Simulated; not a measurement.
Geometry relaxation, with input and output: Al₂₄O₃₅ (part 3 of 3)

Al₂₄O₃₅ (defect cell, 59 atoms in the cell); DFT PBE, scalar-relativistic, plane waves, PAW, no spin polarisation; cutoff 420 eV, 2×2×2 k-mesh, Gaussian smearing of 0.01 eV. The structure derives from an entry of the Crystallography Open Database.

Output, continued
```
--- Relaxed structure (4 steps of the walk, 4 accepted, 0 SCFs on fresh bases) ---
  F+E_penalty+E_count = -32845.96911411 eV   max|allowed force component| = 2.089e-2 eV/Å
  atoms:
    - { symbol: Al, position: [0.8228690617554079, 0.8050349091621692, 0.1381162758008726] }
    - { symbol: Al, position: [0.3239201109777245, 0.6383637873176335, 0.3053472773200794] }
    - { symbol: Al, position: [0.8233631628877514, 0.13650210615144853, 0.8049575881840295] }
    - { symbol: Al, position: [0.3231241183604701, 0.9713433575734827, 0.9715545505750705] }
    - { symbol: Al, position: [0.8232123127200354, 0.47171822360919013, 0.47178098049718464] }
    - { symbol: Al, position: [0.32657614746949604, 0.30503519034881443, 0.637643065058191] }
    - { symbol: Al, position: [0.9265345816868553, 0.11157158158219369, 0.4446580277571516] }
    - { symbol: Al, position: [0.4255263697838849, 0.9443864051647326, 0.6113230928966327] }
    - { symbol: Al, position: [0.9260811009096808, 0.4447437254522312, 0.11328750335692561] }
    - { symbol: Al, position: [0.4262970350813418, 0.27811779528521463, 0.2783348903010727] }
    - { symbol: Al, position: [0.926169904267536, 0.7778693171501678, 0.7779053037064212] }
    - { symbol: Al, position: [0.42280144630171557, 0.6120450334757195, 0.9446420961266668] }
    - { symbol: Al, position: [0.6868159630734407, 0.36468730823028517, 0.7036074729655327] }
    - { symbol: Al, position: [0.17623571484378492, 0.19510776084961268, 0.8605561462499619] }
    - { symbol: Al, position: [0.6755156386203226, 0.695346592622946, 0.3616546321342954] }
    - { symbol: Al, position: [0.1758954039771868, 0.5277092688660852, 0.5286547950228582] }
    - { symbol: Al, position: [0.6753605612804662, 0.027674332875588098, 0.02806884201301077] }
    - { symbol: Al, position: [0.17559247852920293, 0.8598537146460481, 0.19257646318873206] }
    - { symbol: Al, position: [0.5738124431202294, 0.05703601187980925, 0.3897696113062894] }
    - { symbol: Al, position: [0.07389506941401652, 0.888005351000993, 0.5542916672758674] }
    - { symbol: Al, position: [0.5731536710371232, 0.3891012568472282, 0.0545150227963028] }
    - { symbol: Al, position: [0.07410564738330042, 0.22165574246614386, 0.2220753196292569] }
    - { symbol: Al, position: [0.5735282561072289, 0.721055058416581, 0.7219996511283996] }
    - { symbol: Al, position: [0.06247386024453219, 0.5459265443337907, 0.8849030812503639] }
    - { symbol: O, position: [0.37470245385596684, 0.22711630714035286, 0.02253470342515458] }
    - { symbol: O, position: [0.8747204300493576, 0.7273892908433663, 0.5223004594893856] }
    - { symbol: O, position: [0.37470193825231407, 0.5602424065591181, 0.6894491105701956] }
    - { symbol: O, position: [0.8747332675670575, 0.06055654476815116, 0.18914014851814925] }
    - { symbol: O, position: [0.3746980606710897, 0.893428900183529, 0.35622838561542636] }
    - { symbol: O, position: [0.5284761718646425, 0.4073685514926516, 0.8426028099189998] }
    - { symbol: O, position: [0.026888977111779823, 0.2414435728920694, 0.007893380852395701] }
    - { symbol: O, position: [0.5277999769218833, 0.7403452616698558, 0.5095227024993838] }
    - { symbol: O, position: [0.027117689350709406, 0.5738154594372155, 0.6753400996412892] }
    - { symbol: O, position: [0.5281554931417898, 0.07445916761948404, 0.17596691777643905] }
    - { symbol: O, position: [0.027823344311229542, 0.9071713794254612, 0.34219330479007243] }
    - { symbol: O, position: [0.7222687408566343, 0.574325946924431, 0.6758138871113734] }
    - { symbol: O, position: [0.22088189355682666, 0.4070273482820126, 0.8422995660349752] }
    - { symbol: O, position: [0.7215877366880208, 0.9074537415428996, 0.34247659092600397] }
    - { symbol: O, position: [0.2216183785232858, 0.7401669199760916, 0.5093483714927212] }
    - { symbol: O, position: [0.7225949741474487, 0.2418457652521922, 0.008244897995037678] }
    - { symbol: O, position: [0.22122147369320222, 0.07369204639283655, 0.1751964037945579] }
    - { symbol: O, position: [0.623729556353688, 0.772802874727527, 0.9769033046409054] }
    - { symbol: O, position: [0.12356386624971658, 0.6057676904133737, 0.14416945600026684] }
    - { symbol: O, position: [0.625879071103119, 0.10557496096586322, 0.6439252894673817] }
    - { symbol: O, position: [0.12433423870205984, 0.9399960357766439, 0.8099158031368854] }
    - { symbol: O, position: [0.6250683986919663, 0.43974685544429565, 0.3096656844335674] }
    - { symbol: O, position: [0.12570051147634048, 0.2727667759760909, 0.4768712417921447] }
    - { symbol: O, position: [0.9701143957876276, 0.7588662633027206, 0.9901983180809033] }
    - { symbol: O, position: [0.4714187693428597, 0.5928048905328642, 0.15716167649517948] }
    - { symbol: O, position: [0.9714480925175055, 0.0940847203642326, 0.6577216069709446] }
    - { symbol: O, position: [0.4717288917904642, 0.9263147225470374, 0.824013604640476] }
    - { symbol: O, position: [0.9715836520706633, 0.42548403660856154, 0.32408603074327175] }
    - { symbol: O, position: [0.47305100287758506, 0.25902208224793477, 0.4901261912180218] }
    - { symbol: O, position: [0.7779672372764077, 0.591917999221129, 0.15554395139232735] }
    - { symbol: O, position: [0.27769548562227875, 0.4256806328283558, 0.32341415895995584] }
    - { symbol: O, position: [0.7778621449387, 0.9256803489526152, 0.8242092435526865] }
    - { symbol: O, position: [0.2762697090563534, 0.7595194211350274, 0.99059807529793] }
    - { symbol: O, position: [0.7792554582957526, 0.25944030166661836, 0.49074251762702226] }
    - { symbol: O, position: [0.27795192165093885, 0.09249300557928247, 0.6568525675574] }
```

Trajectory as extended XYZ (Å, eV, eV/Å), 3 of the 4 frames kept, from step=1 to step=4
```
59
Lattice="0.0000 8.3289 0.0000 7.2131 -1.3882 -4.3745 -7.2131 -1.3882 -4.3745" Properties=species:S:1:pos:R:3:forces:R:3 step=1 energy=-32845.72967
Al    4.8087    5.5526   -4.1276    0.1388   0.1398   0.0707
Al    2.4044    1.3882   -4.1276    0.1020  -0.2090   0.1654
Al   -4.8185    5.5022   -4.1695    0.3246   1.0687   0.5626
Al    0.0000    0.0000   -8.5021   -0.1394  -0.0882   0.0910
Al    0.0000    5.5526   -4.1276   -0.0495  -0.1381  -0.0941
Al   -2.4044    1.3882   -4.1276    0.0067  -0.0351   0.0167
Al   -2.4044    6.9408   -2.4341   -0.1869   0.0454  -0.0433
Al    2.4044    1.3882   -6.8086   -0.0620  -0.1724   0.1646
Al    2.3973    6.8791   -2.4270    0.3936   1.5793  -0.3573
Al    0.0000    2.7763   -2.4341    0.0020  -0.0948   0.0107
Al    0.0000    5.5526   -6.8086   -0.0292  -0.1431  -0.1567
Al   -2.4044    1.3882   -6.8086    0.0565  -0.1627  -0.1416
Al   -2.4318    4.1657   -4.5852    0.2245   0.5251  -0.8970
Al   -4.8087    0.0000   -4.6214    0.0401  -0.2757   0.0811
Al    2.4044    4.1645   -4.6214   -0.0304  -0.1131  -0.1352
Al    0.0000    0.0000   -4.6214    0.1436   0.1615   0.0817
Al    0.0000    5.5526   -0.2469   -0.4268  -0.0122   0.2128
Al    4.8087    0.0000   -4.6214   -0.1188   0.0024   0.5273
Al   -2.4044    4.1645   -1.9404    0.0485  -0.0234   0.2741
Al    2.4044   -1.3882   -6.3149    0.0468  -0.0444  -0.0377
Al    2.4044    4.1645   -1.9404    0.1583  -0.4458  -0.0596
Al    0.0000    0.0000   -1.9404    0.0608   0.0557  -0.0163
Al    0.0000    2.7763   -6.3149   -0.0786   0.0905   0.0374
Al   -2.3727   -1.3963   -6.2314   -1.2711  -0.6130  -0.9777
O     1.4723    2.7763   -1.0936    0.0163   0.0842  -0.0140
O     1.4723    5.5526   -5.4681   -0.0285   0.0199   0.0716
O    -0.9321    1.3882   -5.4681   -0.0064  -0.0369   0.0319
O    -0.9321    6.9408   -1.0936    0.0576  -0.0550  -0.0396
O     3.8766    1.3882   -5.4681    0.0016   0.0991  -0.1417
O    -3.1405    2.6632   -5.4681   -0.1261  -0.0489   0.0251
O     1.6682   -0.1131   -1.0936    0.0792  -0.2422   0.0297
O     1.6682    2.6632   -5.4681    0.0222   0.0030  -0.0217
O    -0.7361   -1.5013   -5.4681    0.5450   0.0594   0.3555
O    -0.7361    4.0514   -1.0936    0.0586   0.0564  -0.0487
O     4.0726   -1.5013   -5.4681    0.0206  -0.0655  -0.0215
O    -0.7361    4.2776   -5.4681   -0.0182   0.0270   0.1349
O    -3.1405    0.1131   -5.4681    0.0143   0.1762   0.2068
O     4.0726    4.2776   -5.4681   -0.0068  -0.0176   0.0256
O     1.6682    0.1131   -5.4681   -0.0682  -0.0085  -0.0552
O     1.6682    5.6657   -1.0936   -0.0002  -0.2594  -0.1466
O    -0.7361    1.5013   -1.0936    0.0317   0.0169  -0.0657
O    -1.4723    2.7763   -7.6554   -0.0175  -0.0110  -0.0282
O     3.3364    0.0000   -3.2809   -0.1165  -0.2786   0.1124
O    -3.8766    4.1645   -3.2809   -0.1152  -0.1788   0.1780
O     0.9321   -1.3882   -7.6554   -0.0172   0.0352   0.0244
O     0.9321    4.1645   -3.2809    0.0488   0.0720   0.0846
O    -1.4723    0.0000   -3.2809    0.0344  -0.0171  -0.0427
O    -1.6682    5.6657   -7.6554    0.1026  -0.0988   0.0692
O     3.1405    2.8894   -3.2809   -0.0380   0.1273   0.0208
O    -4.0726    7.0539   -3.2809   -0.0138  -0.2564  -0.2195
O     0.7361    1.5013   -7.6554    0.0807   0.0635  -0.0714
O     0.7361    7.0539   -3.2809   -0.0500  -0.1903   0.0226
O    -1.6682    2.8894   -3.2809   -0.0634   0.0344   0.0463
O     3.1405    5.4395   -3.2809    0.0299  -0.2367   0.0679
O     0.7361    1.2750   -3.2809   -0.0746   0.0403  -0.0021
O     0.7361    4.0514   -7.6554    0.0972  -0.1776  -0.1673
O    -1.6682   -0.1131   -7.6554    0.1210   0.0634   0.0832
O    -1.6682    5.4395   -3.2809    0.0319   0.0204   0.1357
O    -4.0726    1.2750   -3.2809    0.0127   0.0833  -0.0198
59
Lattice="0.0000 8.3289 0.0000 7.2131 -1.3882 -4.3745 -7.2131 -1.3882 -4.3745" Properties=species:S:1:pos:R:3:forces:R:3 step=3 energy=-32845.96680
Al    4.8100    5.5449   -4.1242    0.0096   0.0002   0.0017
Al    2.4008    1.3891   -4.1270    0.0116  -0.0043  -0.0075
Al   -4.8174    5.5494   -4.1184   -0.0112   0.0063  -0.0293
Al   -0.0014   -0.0052   -8.4983   -0.0242   0.0065  -0.0158
Al    0.0009    5.5476   -4.1267   -0.0414  -0.0023  -0.0298
Al   -2.4000    1.4065   -4.1234    0.0156   0.0183  -0.0102
Al   -2.4023    6.9435   -2.4325    0.0101  -0.0062  -0.0160
Al    2.4022    1.3835   -6.8058   -0.0109  -0.0020   0.0169
Al    2.3919    6.9400   -2.4406    0.0099  -0.0066   0.0229
Al   -0.0021    2.7785   -2.4343   -0.0092   0.0171   0.0003
Al    0.0024    5.5532   -6.8081   -0.0474  -0.0063   0.0412
Al   -2.4008    1.3644   -6.8092    0.0206  -0.0067  -0.0011
Al   -2.4409    4.2276   -4.6642    0.0144   0.0560  -0.0619
Al   -4.8021    0.0019   -4.6202    0.0167   0.0019   0.0147
Al    2.4069    4.1593   -4.6247   -0.0108  -0.0018   0.0216
Al   -0.0048   -0.0009   -4.6207   -0.0315  -0.0188  -0.0078
Al   -0.0020    5.5483   -0.2445   -0.0239  -0.0067   0.0097
Al    4.8101    0.0001   -4.6065    0.0529   0.0226   0.0113
Al   -2.4026    4.1593   -1.9509    0.0480  -0.0089  -0.0142
Al    2.4078   -1.3871   -6.3105   -0.0010  -0.0078   0.0018
Al    2.4126    4.1610   -1.9401   -0.0072  -0.0185  -0.0122
Al   -0.0036    0.0019   -1.9398   -0.0067  -0.0079  -0.0165
Al   -0.0051    2.7727   -6.3121   -0.0366   0.0282  -0.0009
Al   -2.4424   -1.4578   -6.2657    0.0169  -0.0566   0.0451
O     1.4751    2.7768   -1.0920   -0.0015  -0.0240   0.0046
O     1.4799    5.5494   -5.4682   -0.0003   0.0178  -0.0014
O    -0.9318    1.3865   -5.4671   -0.0116  -0.0199   0.0118
O    -0.9284    6.9384   -1.0934    0.0115   0.0022   0.0197
O     3.8750    1.3865   -5.4657   -0.0147  -0.0090  -0.0049
O    -3.1401    2.6663   -5.4687   -0.0034  -0.0108   0.0119
O     1.6820   -0.1216   -1.0902    0.0282  -0.0010  -0.0070
O     1.6645    2.6610   -5.4663    0.0120  -0.0076  -0.0079
O    -0.7316   -1.5082   -5.4643    0.0066   0.0223  -0.0068
O    -0.7335    4.0519   -1.0957    0.0061   0.0031   0.0053
O     4.0756   -1.5046   -5.4662   -0.0136   0.0199   0.0085
O    -0.7328    4.2808   -5.4694    0.0216  -0.0212  -0.0035
O    -3.1406    0.1066   -5.4643    0.0067   0.0032  -0.0132
O     4.0748    4.2741   -5.4666   -0.0047   0.0080  -0.0023
O     1.6662    0.1114   -5.4658   -0.0041  -0.0050  -0.0025
O     1.6810    5.6706   -1.0951    0.0527   0.0143   0.0109
O    -0.7334    1.4996   -1.0911   -0.0042  -0.0232   0.0285
O    -1.4724    2.7671   -7.6537    0.0072   0.0080  -0.0089
O     3.3303   -0.0117   -3.2810   -0.0084   0.0213  -0.0071
O    -3.8834    4.1702   -3.2767    0.0051  -0.0006  -0.0027
O     0.9399   -1.3935   -7.6564   -0.0238   0.0001   0.0072
O     0.9378    4.1664   -3.2781   -0.0054  -0.0031  -0.0092
O    -1.4715    0.0048   -3.2785   -0.0044   0.0007  -0.0087
O    -1.6680    5.6538   -7.6521    0.0000  -0.0062  -0.0178
O     3.1407    2.8860   -3.2799    0.0129  -0.0002  -0.0026
O    -4.0640    7.0469   -3.2893   -0.0132  -0.0009  -0.0063
O     0.7372    1.4992   -7.6557    0.0119  -0.0051  -0.0080
O     0.7341    7.0523   -3.2785   -0.0278   0.0017  -0.0130
O    -1.6670    2.8987   -3.2807   -0.0177   0.0250   0.0310
O     3.1460    5.4422   -3.2706    0.0168   0.0108   0.0096
O     0.7358    1.2738   -3.2778    0.0247  -0.0061   0.0134
O     0.7352    4.0475   -7.6555   -0.0269   0.0211   0.0059
O    -1.6671   -0.1258   -7.6548   -0.0128  -0.0330  -0.0079
O    -1.6694    5.4472   -3.2818    0.0061   0.0051   0.0161
O    -4.0707    1.2744   -3.2773    0.0042  -0.0037  -0.0071
59
Lattice="0.0000 8.3289 0.0000 7.2131 -1.3882 -4.3745 -7.2131 -1.3882 -4.3745" Properties=species:S:1:pos:R:3:forces:R:3 step=4 energy=-32845.96911
Al    4.8105    5.5444   -4.1258    0.0007   0.0053   0.0018
Al    2.4021    1.3879   -4.1283    0.0004  -0.0028   0.0028
Al   -4.8216    5.5508   -4.1184   -0.0137   0.0012   0.0173
Al   -0.0015   -0.0058   -8.4992   -0.0059  -0.0031   0.0016
Al   -0.0005    5.5468   -4.1273   -0.0048   0.0011  -0.0052
Al   -2.3991    1.4114   -4.1237    0.0031   0.0025   0.0046
Al   -2.4026    6.9449   -2.4332    0.0009   0.0014   0.0019
Al    2.4024    1.3846   -6.8054   -0.0032  -0.0022  -0.0007
Al    2.3908    6.9386   -2.4411   -0.0093   0.0043  -0.0165
Al   -0.0016    2.7782   -2.4342   -0.0057  -0.0027   0.0012
Al   -0.0003    5.5543   -6.8057   -0.0069   0.0019  -0.0016
Al   -2.3990    1.3606   -6.8097    0.0043  -0.0056  -0.0039
Al   -2.4447    4.2375   -4.6733    0.0052  -0.0091   0.0023
Al   -4.7999    0.0024   -4.6180    0.0008   0.0014   0.0000
Al    2.4069    4.1590   -4.6239    0.0012   0.0000  -0.0025
Al   -0.0068   -0.0014   -4.6211   -0.0052  -0.0043   0.0011
Al   -0.0028    5.5476   -0.2438   -0.0024  -0.0038   0.0050
Al    4.8131    0.0016   -4.6039    0.0080   0.0016  -0.0007
Al   -2.4000    4.1590   -1.9546    0.0087  -0.0060   0.0013
Al    2.4071   -1.3867   -6.3093    0.0003   0.0015   0.0008
Al    2.4134    4.1579   -1.9406    0.0018  -0.0013  -0.0016
Al   -0.0030    0.0013   -1.9411   -0.0033   0.0052   0.0014
Al   -0.0068    2.7737   -6.3126   -0.0039   0.0030  -0.0025
Al   -2.4451   -1.4659   -6.2592    0.0047   0.0090  -0.0090
O     1.4757    2.7743   -1.0921    0.0007   0.0015  -0.0017
O     1.4793    5.5507   -5.4668   -0.0003  -0.0027   0.0032
O    -0.9320    1.3861   -5.4668   -0.0059   0.0005  -0.0009
O    -0.9275    6.9390   -1.0923    0.0058  -0.0036   0.0003
O     3.8749    1.3861   -5.4666   -0.0045   0.0026  -0.0017
O    -3.1394    2.6665   -5.4680   -0.0008   0.0055  -0.0002
O     1.6846   -0.1222   -1.0907    0.0209  -0.0121  -0.0003
O     1.6649    2.6610   -5.4675   -0.0022   0.0026  -0.0018
O    -0.7323   -1.5082   -5.4644   -0.0036   0.0018   0.0004
O    -0.7322    4.0513   -1.0955    0.0046   0.0085  -0.0014
O     4.0752   -1.5026   -5.4653   -0.0012  -0.0015  -0.0009
O    -0.7320    4.2803   -5.4687   -0.0052  -0.0034   0.0011
O    -3.1396    0.1055   -5.4652    0.0021  -0.0027  -0.0004
O     4.0752    4.2750   -5.4678   -0.0018  -0.0005  -0.0003
O     1.6649    0.1113   -5.4660   -0.0034  -0.0003   0.0019
O     1.6850    5.6713   -1.0940    0.0169   0.0063   0.0002
O    -0.7322    1.4970   -1.0888    0.0045  -0.0035   0.0004
O    -1.4722    2.7661   -7.6541    0.0010   0.0007   0.0008
O     3.3295   -0.0119   -3.2806    0.0030  -0.0096   0.0163
O    -3.8832    4.1725   -3.2787    0.0021   0.0059  -0.0108
O     0.9383   -1.3936   -7.6550   -0.0021   0.0009   0.0021
O     0.9383    4.1658   -3.2783   -0.0016   0.0000  -0.0019
O    -1.4722    0.0063   -3.2793   -0.0009  -0.0045  -0.0018
O    -1.6686    5.6520   -7.6513   -0.0069  -0.0041   0.0023
O     3.1423    2.8853   -3.2807    0.0025   0.0040   0.0019
O    -4.0655    7.0475   -3.2888    0.0022  -0.0108  -0.0147
O     0.7379    1.4993   -7.6568    0.0019   0.0052  -0.0032
O     0.7314    7.0517   -3.2790    0.0027  -0.0004   0.0066
O    -1.6670    2.9001   -3.2771   -0.0006   0.0144   0.0001
O     3.1476    5.4420   -3.2698    0.0005   0.0057   0.0107
O     0.7377    1.2730   -3.2769    0.0024  -0.0017   0.0044
O     0.7319    4.0496   -7.6549   -0.0026  -0.0017  -0.0018
O    -1.6668   -0.1284   -7.6559   -0.0016  -0.0051  -0.0023
O    -1.6684    5.4490   -3.2817   -0.0084   0.0019  -0.0022
O    -4.0708    1.2748   -3.2780    0.0039   0.0015  -0.0030
```

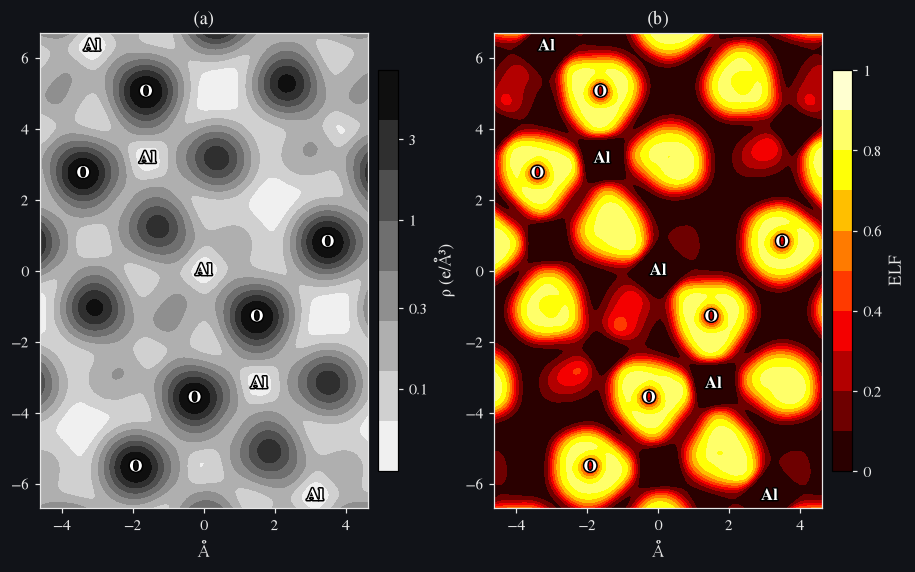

(a) valence charge density (pseudo); (b) ELF on the (110) plane of the calculation cell. The section cuts through Al and O sites. Al–O (1.87 Å): ρ is about 0.63 e/Å³ halfway; the ELF is about 0.85 at the midpoint. Al–O (1.99 Å): ρ at the midpoint is about 0.49 e/Å³; the ELF is about 0.75 at the midpoint. Away from the nuclei the density in this plane falls to 0.03 e/Å³ at its lowest. The plotted fields are those of the smooth pseudo-waves, so they aren't physical inside the PAW spheres.

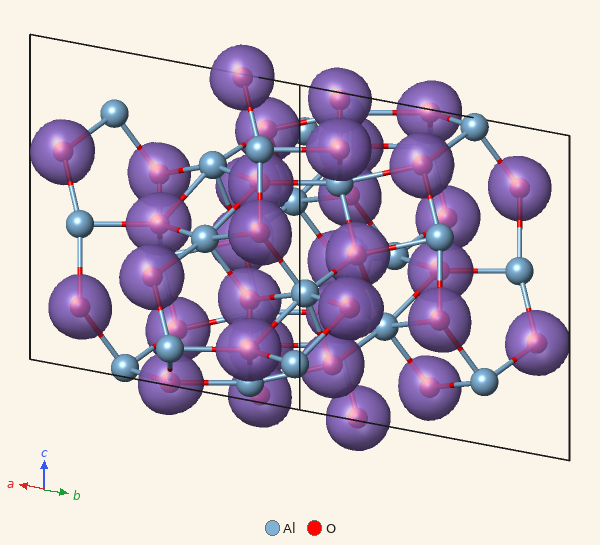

Isosurface of the valence electron density at 1 e/Å³ (purple), seen along [110]. Sticks mark near contacts. The outline is the calculation cell. At this value the density breaks into separate islands; it holds about 60 % of the electrons treated as valence. It is pinched off along the Al–O (1.86 Å), Al–O (1.97 Å), Al–O (2.01 Å) and Al–O (2.08 Å) contacts. On the grid the lowest density along these lines, outside the cores, is 0.51 e/Å³ (Al–O, 1.86 Å), 0.42 e/Å³ (Al–O, 1.97 Å), 0.38 e/Å³ (Al–O, 2.01 Å) and 0.31 e/Å³ (Al–O, 2.08 Å).

Results in brief

| quantity | value |
| --- | --- |
| outcome | converged |
| electrons treated | 282 |
| free energy | −32845.9691 eV |
| Fermi energy | 11.660 eV |
| gap on the k-point mesh | 4.16 eV |
| final volume | 525.61 Å³ |
| largest force (length of the vector) at the end | 0.024 eV/Å |
| wall time | 37 s (CPU time 4.3 min) |
| peak memory | 2.2 GiB |

Hardware: 8 threads of virtual AMD Turin (Zen 5). The host was shared with other jobs. The program was a development build.
